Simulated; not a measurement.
Input file:

```
crystal:
  lattice:
    - [0.0, 2.647993, 2.647993]
    - [2.647993, 0.0, 2.647993]
    - [2.647993, 2.647993, 0.0]
  atoms:
    - { symbol: "Y", position: [0.0, 0.0, 0.0] }
    - { symbol: "N", position: [0.25, 0.25, 0.25] }
hamiltonian:
  xc: { exchange: pbe, correlation: pbe, exx: { coeff: 0.25, omega: 0.3 } }
  pseudopotentials: { kind: paw }
kpoints:
  mp_grid: { grid: [5, 5, 5] }
  band_path:
    path:
      - [[0.0, 0.0, 0.0], [0.5, 0.0, 0.5], [0.5, 0.25, 0.75], [0.375, 0.375, 0.75], [0.0, 0.0, 0.0], [0.5, 0.5, 0.5], [0.625, 0.25, 0.625], [0.5, 0.25, 0.75], [0.5, 0.5, 0.5], [0.375, 0.375, 0.75]]
      - [[0.625, 0.25, 0.625], [0.5, 0.0, 0.5]]
    npoints: 4
scf:
  occupations: { method: fermi_dirac, width: 0.05 }
  n_extra_bands: 6
output:
  forces: true
  stress: true
  eigenvalues: true
  fatbands: false
  write_density: true
  write_potential: true
  elf: true
  volumetric_format: npy
```

Below, planes, directions and counts refer to the conventional cell (a = 5.30 Å, b = 5.30 Å, c = 5.30 Å, α = 90.00°, β = 90.00°, γ = 90.00°).

Space group F-43m; a cell that goes back to a database of computed crystals (as listed there, or changed since), not necessarily the ambient phase; computed pressure about −3 GPa in this cell.

Method: Kohn-Sham DFT of a periodic cell, HSE03, built-in PAW.

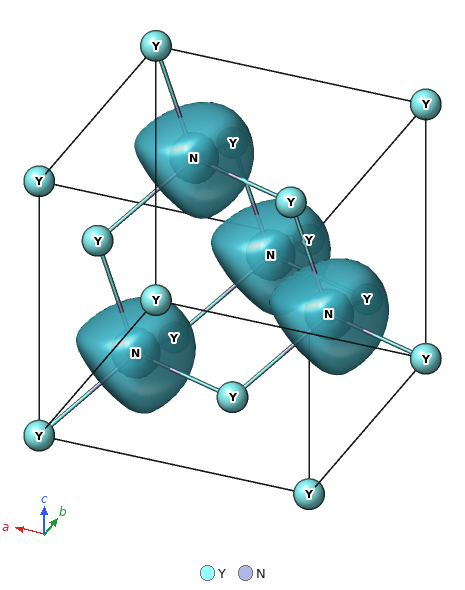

YN. Isosurface of the ELF at 0.7 (cyan), seen at an oblique angle. Core shells and regions of very low density are left out. Sticks mark near contacts.

Core electrons are frozen (PAW), and the valence fields are smoothed inside the atomic spheres.

> Identify the bonds, lone pairs and shells in this picture.

The ELF exceeds this value in four regions wrapped around N (the valence shell of each), counted in one cell of 8 atoms. Any copies at cell faces, edges or corners count once. Profiles from the grid: Y–N (2.29 Å): the ELF peaks at about 0.80 in the valence shell of N, 0.7 Å from its nucleus, and drops to about 0.20 between the two atoms (a largely ionic contact).

The HSE03 band structure behind this (2 atoms in its input) took 39 s on one NVIDIA H100 GPU, with 2 threads of AMD EPYC 7R13 (Zen 3). The host was shared, so the time is rough. The program was a development build.
